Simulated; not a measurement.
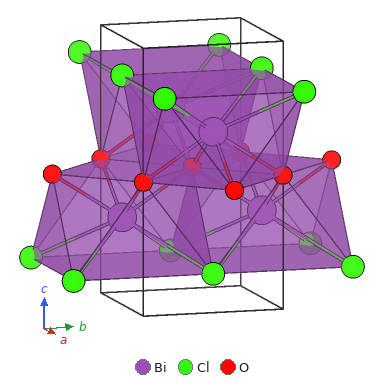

System: BiClO, space group P4/nmm (No. 129). The picture shows the conventional cell.

The given structure:
```
CELL_PARAMETERS angstrom
3.85077 0.00000 0.00000
0.00000 3.85077 0.00000
0.00000 0.00000 7.16813
ATOMIC_POSITIONS crystal
Bi 0.50000 0.00000 0.32530
Bi 0.00000 0.50000 0.67470
Cl 0.00000 0.50000 0.14487
Cl 0.50000 0.00000 0.85513
O 0.00000 0.00000 0.50000
O 0.50000 0.50000 0.50000
```

How it was computed, with an electronic-structure code: static Raman activity and infrared intensity of zone-centre phonons of an insulator with atoms at rest in the given cell, summed over the level, zero field, imaginary frequencies are negative; plane waves with PAW datasets. Level: LDA, no spin polarisation.

wave cutoff 420 eV; k mesh 6×6×4; occupations fixed; pressure 0 GPa.

Describe the result: the infrared and Raman spectrum of the zone-centre phonons.

The strongest infrared line is at 302.4 cm⁻¹, followed by 101.4 (59 % of it), 476.4 (26 % of it) and 133.4 (12 % of it). The strongest Raman line is at 150.1 cm⁻¹, followed by 197.6 (62 % of it), 156.5 (11 % of it) and 452.6 (10 % of it). No mode is active in both spectra, the mutual exclusion of a crystal with an inversion centre.

| frequency (cm⁻¹) | degeneracy | infrared ((D/Å)²/amu) | Raman (Å⁴/amu) |
| --- | --- | --- | --- |
| 75.7 | 2 | 0 | 10.9 |
| 101.4 | 2 | 32.3 | 0 |
| 133.4 | 1 | 6.46 | 0 |
| 150.1 | 1 | 0 | 125 |
| 156.5 | 2 | 0 | 14.3 |
| 197.6 | 1 | 0 | 77.1 |
| 302.4 | 2 | 54.5 | 0 |
| 402.7 | 1 | 0 | 9.69 |
| 452.6 | 2 | 0 | 12 |
| 476.4 | 1 | 14.4 | 0 |

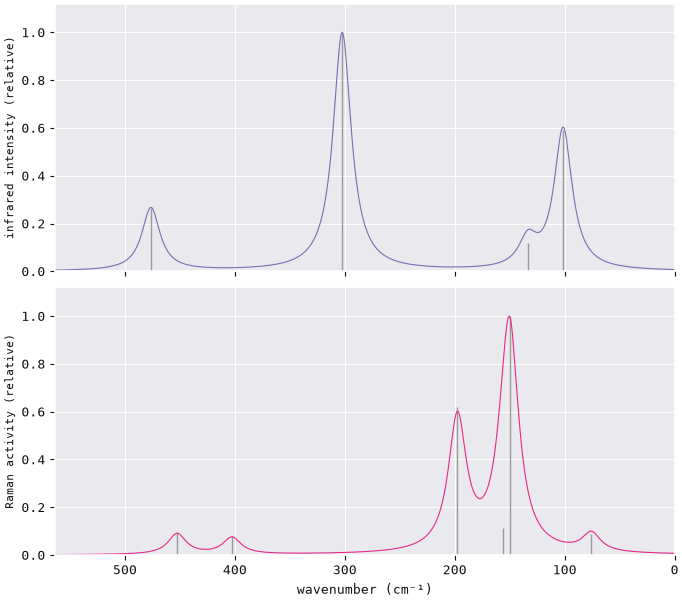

Lines are broadened by Lorentzians of 20 cm⁻¹ full width; each panel is scaled to its strongest line. These are zero-field (TO) frequencies; inactive modes don't show.

Timing: the LDA phonon run behind this took 18 min on 2 threads of Intel Xeon at 2.5 GHz (Skylake/Cascade Lake), with a peak memory of 1.5 GiB. Command: `dft run input.yaml --threads 2 --pin off --max-ram 6144MiB --backend cpu --events-out ev --progress --plain --runs-dir out`. The host was shared, so the time is rough. The program was a development build.
